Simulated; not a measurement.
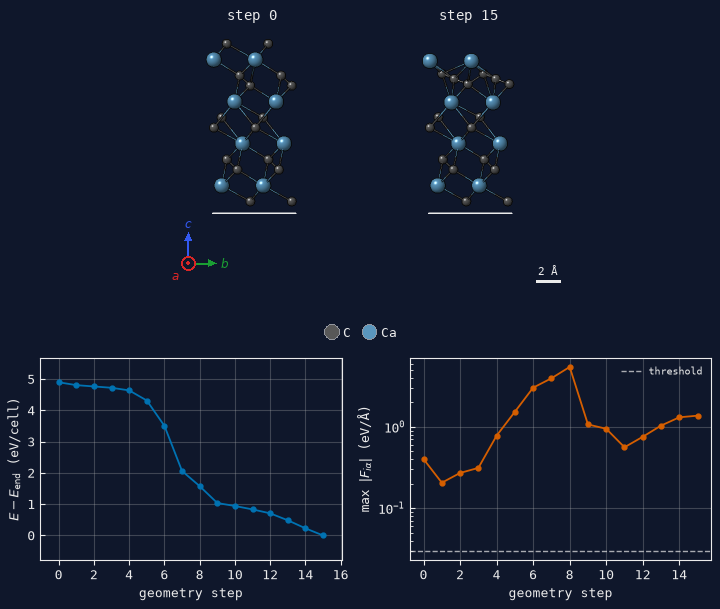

First and last geometry of a constrained relaxation of a slab of composition CaC2 (cut from the C2/c phase), with the history of the run. The picture is a ball-and-stick view of the 2 × 2 repeat of the cell, outlined in the plane, without the vacuum, seen along the a axis.

Case: clean slab, lower half held. The slab is the (0 0 1) face of CaC2. 6 atoms are held fixed.

The calculation used DFT PBEsol, scalar-relativistic, plane waves, PAW. Settings: plane-wave cutoff 420 eV; k-point mesh 8 × 8 × 1; occupations gaussian; smearing width 0.05 eV; no spin polarisation; dipole correction; atoms relaxed in a fixed cell; force threshold 0.03 eV/Å; at most 70 steps.

**Did the run converge, and what did it change?**

The run was cut off at its time limit before the relaxation converged, so the last structure is only a point on the way. The largest move is that of a C atom, 2.54 Å at 10° to the normal (−c side). By element the largest moves are C 2.54 Å, Ca 0.45 Å. The cell stays as it was. Among the contacts that change: C–Ca 4.889 → 2.624 Å, C–C 3.820 → 1.605 Å, C–C 3.344 → 1.363 Å, C–Ca 2.607 → 3.459 Å. New near contacts form: C–C (3.34 → 1.36 Å), C–Ca (4.89 → 2.62 Å). Bond angles that change, for instance: C–C–Ca 56.8° → 100.9°, Ca–C–C 99.4° → 57.9°, Ca–C–C 56.8° → 95.2°. After 15 geometry steps the energy has fallen by 4.900 eV per cell of the calculation. The largest force component goes from 0.4 to 1.4 eV/Å.

Time and hardware: the PBEsol relaxation behind this (12 atoms in its input) was stopped at its time limit after 24 min of wall time on one thread (processor not recorded). Command: `dft run input.yaml --threads 1 --pin off --max-ram 3072MiB --backend cpu --events-out ev --progress --plain --runs-dir out`. The program was a development build.
